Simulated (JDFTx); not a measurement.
## Single-point calculation at one volume of an equation of state of ZnO

The run: single-point calculation at one volume of an equation of state of ZnO (P6₃mc, 4 atoms in the cell). Method and program: Kohn-Sham DFT of a periodic cell, PBEsol, PseudoDojo-SR-PBEsol-0.4.1-standard, no spin polarisation (JDFTx 1.7.0 (patched build)).

The structure derives from an entry of the Crystallography Open Database. It belongs to a series of runs on one base structure; here: volume scaled by 1.02.

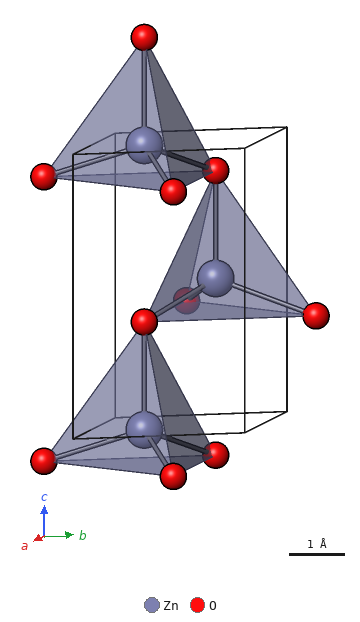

*The input geometry (polyhedral view of the cell of the calculation, seen slightly off an axis; polyhedra are completed across the faces of the cell). An atom can appear more than once, as a periodic image.*

Key numbers

- outcome: converged
- space group (tolerance 0.01 Å): P6₃mc (186)
- electrons treated: 52
- free energy: −12108.9829 eV
- gap on the k-point mesh: 0.73 eV
- pressure: −4.56 GPa
- largest force (length of the vector): 0.055 eV/Å
- hardware: 1 thread of AMD EPYC (Zen 3), 128 GiB of memory available, shared host
- wall time: 2.7 min
- peak memory: 0.27 GiB

Input file
```
lattice \
    6.1809676528    -3.0904838264     0.0000000000 \
    0.0000000000     5.3528750072     0.0000000000 \
    0.0000000000     0.0000000000     9.9025143011
coords-type Lattice
ion Zn     0.6666666667     0.3333333333     0.0000000000 1
ion Zn     0.3333333333     0.6666666667     0.5000000000 1
ion O      0.3333333333     0.6666666667     0.8790100000 1
ion O      0.6666666667     0.3333333333     0.3790100000 1

ion-species pseudo/Zn.upf
ion-species pseudo/O.upf
elec-cutoff 42 336
elec-ex-corr gga-PBEsol
kpoint-folding 9 9 5
elec-smearing Fermi 0.0018374661
elec-n-bands 34
electronic-SCF nIterations 100 energyDiffThreshold 1e-09
electronic-minimize nIterations 30 energyDiffThreshold 1e-7
forces-output-coords Cartesian

dump-name run.$VAR
dump End Ecomponents EigStats BandEigs Kpoints Forces Stress ElecDensity Dtot KEdensity
```

Run as:
```bash
jdftx -c 1 -i ZnO.in -o ZnO.out
```

Output
```
*************** JDFTx 1.7.0 (patched build) ***************

Input parsed successfully to the following command list (including defaults):
[... the input with its defaults ...]

---------- Setting up symmetries ----------

Found 24 point-group symmetries of the bravais lattice
Found 12 space-group symmetries with basis
Applied RMS atom displacement 3.56858e-10 bohrs to make symmetries exact.

---------- Initializing the Grid ----------
R =
[      6.18097     -3.09048            0  ]
[            0      5.35288            0  ]
[            0            0      9.90251  ]
unit cell volume = 327.634
G =
[    1.01654   0.586898         -0  ]
[          0     1.1738          0  ]
[          0         -0   0.634504  ]
Minimum fftbox size, Smin = [  52  52  84  ]
Chosen fftbox size, S = [  54  54  84  ]

---------- Initializing tighter grid for wavefunction operations ----------
R =
[      6.18097     -3.09048            0  ]
[            0      5.35288            0  ]
[            0            0      9.90251  ]
unit cell volume = 327.634
G =
[    1.01654   0.586898         -0  ]
[          0     1.1738          0  ]
[          0         -0   0.634504  ]
Minimum fftbox size, Smin = [  40  40  60  ]
Chosen fftbox size, S = [  40  40  60  ]

---------- Exchange Correlation functional ----------
Initalized PBEsol GGA exchange.
Initalized PBEsol GGA correlation.

---------- Setting up pseudopotentials ----------
Width of ionic core gaussian charges (only for fluid interactions / plotting) set to 0

Reading pseudopotential file 'pseudo/Zn.upf':
  'Zn' pseudopotential, 'PBESOL' functional
  Generated using ONCVPSP code by D. R. Hamann
  20 valence electrons, 4 orbitals, 6 projectors, 1001 radial grid points, with lMax = 2
    3S    l: 0   occupation:  2.0   eigenvalue: -4.737836
    3P    l: 1   occupation:  6.0   eigenvalue: -3.059602
    3D    l: 2   occupation: 10.0   eigenvalue: -0.373698
    4S    l: 0   occupation:  2.0   eigenvalue: -0.220431
  Core radius for overlap checks: 1.79 bohrs.

Reading pseudopotential file 'pseudo/O.upf':
  'O' pseudopotential, 'PBESOL' functional
  Generated using ONCVPSP code by D. R. Hamann
  6 valence electrons, 2 orbitals, 5 projectors, 936 radial grid points, with lMax = 2
    2S    l: 0   occupation:  2.0   eigenvalue: -0.874950
    2P    l: 1   occupation:  4.0   eigenvalue: -0.329796
  Core radius for overlap checks: 1.39 bohrs.

Initialized 2 species with 4 total atoms.

Folded 1 k-points by 9x9x5 to 405 k-points.

---------- Setting up k-points, bands, fillings ----------
Adding inversion symmetry to k-mesh for non-inversion-symmetric unit cell.
Reduced to 36 k-points under symmetry.
Computing the number of bands and number of electrons
Calculating initial fillings.
nElectrons:  52.000000   nBands: 34   nStates: 36

----- Setting up reduced wavefunction bases (one per k-point) -----
average nbasis = 4259.084 , ideal nbasis = 4259.484

---------- Setting up ewald sum ----------
Optimum gaussian width for ewald sums = 2.182879 bohr.
Real space sum over 1089 unit cells with max indices [  5  5  4  ]
Reciprocal space sum over 2873 terms with max indices [  6  6  8  ]

---------- Allocating electronic variables ----------
Initializing wave functions:  linear combination of atomic orbitals
Note: number of bands (34) exceeds available atomic orbitals (28)
Zn pseudo-atom occupations:   s ( 2 2 )  p ( 6 )  d ( 10 )
O pseudo-atom occupations:   s ( 2 )  p ( 4 )
	FillingsUpdate:  mu: +0.591121852  nElectrons: 52.000000
LCAOMinimize: Iter:   0  F: -444.5401500227615657  |grad|_K:  5.460e-03  alpha:  1.000e+00
	FillingsUpdate:  mu: +0.418740173  nElectrons: 52.000000
LCAOMinimize: Iter:   1  F: -444.8144244537539862  |grad|_K:  1.004e-03  alpha:  3.378e-01  linmin: -4.050e-01  cgtest:  8.855e-01
LCAOMinimize: Encountered beta<0, resetting CG.
[... 7 lines of inner loops ...]
LCAOMinimize: Iter:   5  F: -444.8224413261576160  |grad|_K:  1.285e-07  alpha:  8.974e-01  linmin:  5.073e-04  cgtest: -5.198e-04
	FillingsUpdate:  mu: +0.386616163  nElectrons: 52.000000
LCAOMinimize: Iter:   6  F: -444.8224413264474606  |grad|_K:  1.475e-08  alpha:  8.460e-01  linmin:  1.845e-03  cgtest: -3.506e-03
LCAOMinimize: Converged (|Delta F|<1.000000e-06 for 2 iters).

-------- Electronic minimization -----------
Will mix electronic density at each iteration.
	FillingsUpdate:  mu: +0.386616163  nElectrons: 52.000000
	FillingsUpdate:  mu: +0.373585422  nElectrons: 52.000000
SCF: Cycle:  0   F: -444.933431134774310   dF: -1.110e-01   |Residual|: 2.538e-01   |deigs|: 7.154e-02
	FillingsUpdate:  mu: +0.345690937  nElectrons: 52.000000
SCF: Cycle:  1   F: -444.993599911167109   dF: -6.017e-02   |Residual|: 5.444e-02   |deigs|: 2.295e-02
	FillingsUpdate:  mu: +0.350938759  nElectrons: 52.000000
SCF: Cycle:  2   F: -444.996878097180513   dF: -3.278e-03   |Residual|: 1.919e-02   |deigs|: 4.808e-03
	FillingsUpdate:  mu: +0.352513211  nElectrons: 52.000000
SCF: Cycle:  3   F: -444.996887691141751   dF: -9.594e-06   |Residual|: 5.684e-03   |deigs|: 1.173e-03
	FillingsUpdate:  mu: +0.352436386  nElectrons: 52.000000
SCF: Cycle:  4   F: -444.996909595734564   dF: -2.190e-05   |Residual|: 1.818e-03   |deigs|: 1.249e-03
	FillingsUpdate:  mu: +0.352710824  nElectrons: 52.000000
SCF: Cycle:  5   F: -444.996912741918322   dF: -3.146e-06   |Residual|: 8.024e-04   |deigs|: 2.005e-04
	FillingsUpdate:  mu: +0.352801812  nElectrons: 52.000000
SCF: Cycle:  6   F: -444.996913028796712   dF: -2.869e-07   |Residual|: 3.825e-04   |deigs|: 1.459e-04
	FillingsUpdate:  mu: +0.352815939  nElectrons: 52.000000
SCF: Cycle:  7   F: -444.996913152617026   dF: -1.238e-07   |Residual|: 1.085e-04   |deigs|: 7.211e-05
	FillingsUpdate:  mu: +0.352815160  nElectrons: 52.000000
SCF: Cycle:  8   F: -444.996913168926881   dF: -1.631e-08   |Residual|: 2.457e-05   |deigs|: 1.013e-05
	FillingsUpdate:  mu: +0.352812031  nElectrons: 52.000000
SCF: Cycle:  9   F: -444.996913171681058   dF: -2.754e-09   |Residual|: 2.096e-05   |deigs|: 5.829e-06
	FillingsUpdate:  mu: +0.352811187  nElectrons: 52.000000
SCF: Cycle: 10   F: -444.996913172618292   dF: -9.372e-10   |Residual|: 3.532e-06   |deigs|: 8.065e-06
	FillingsUpdate:  mu: +0.352811494  nElectrons: 52.000000
SCF: Cycle: 11   F: -444.996913172807638   dF: -1.893e-10   |Residual|: 3.229e-06   |deigs|: 3.798e-06
SCF: Converged (|Delta E|<1.000000e-09 for 2 iters).

Setting wave functions to eigenvectors of Hamiltonian

# Stress tensor in Cartesian coordinates [Eh/a0^3]:
[  0.000172229            0            0  ]
[            0  0.000172229            0  ]
[            0            0  0.000120736  ]

# Ionic positions in lattice coordinates:
ion Zn   0.666666666666667   0.333333333333333   0.000000000000000 1
ion Zn   0.333333333333333   0.666666666666667   0.500000000000000 1
ion O   0.333333333333333   0.666666666666667   0.879010000000000 1
ion O   0.666666666666667   0.333333333333333   0.379010000000000 1

# Forces in Cartesian coordinates:
force Zn   0.000000000000000  -0.000000000000000  -0.001066062151919 1
force Zn   0.000000000000000   0.000000000000000  -0.001066062151919 1
force O  -0.000000000000000   0.000000000000000   0.001065975987952 1
force O  -0.000000000000000  -0.000000000000000   0.001065975987952 1

# Energy components:
   Eewald =     -252.0438541137896493
       EH =      163.9817515419330221
     Eloc =     -415.6906372741233326
      Enl =     -101.4873834041108864
      Exc =      -52.7962727689544025
 Exc_core =        5.8595387712863829
       KE =      207.1799443231454916
-------------------------------------
     Etot =     -444.9969129246134116
       TS =        0.0000002481942078
-------------------------------------
        F =     -444.9969131728076377

IonicMinimize: Iter:   0  F: -444.996913172807638  |grad|_K:  6.155e-04
IonicMinimize: None of the convergence criteria satisfied after 0 iterations.

#--- Lowdin population analysis ---
# oxidation-state Zn +1.402 +1.402
# oxidation-state O -1.210 -1.210

Dumping 'run.eigStats' ...
	eMin: -4.185764 at state 0 ( [ +0.000000 +0.000000 +0.000000 ] spin 0 )
	HOMO: +0.337841 at state 0 ( [ +0.000000 +0.000000 +0.000000 ] spin 0 )
	mu  : +0.352811
	LUMO: +0.364729 at state 0 ( [ +0.000000 +0.000000 +0.000000 ] spin 0 )
	eMax: +0.908840 at state 35 ( [ +0.333333 +0.333333 +0.400000 ] spin 0 )
	HOMO-LUMO gap: +0.026887
	Optical gap  : +0.026887 at state 0 ( [ +0.000000 +0.000000 +0.000000 ] spin 0 )
Done!
```
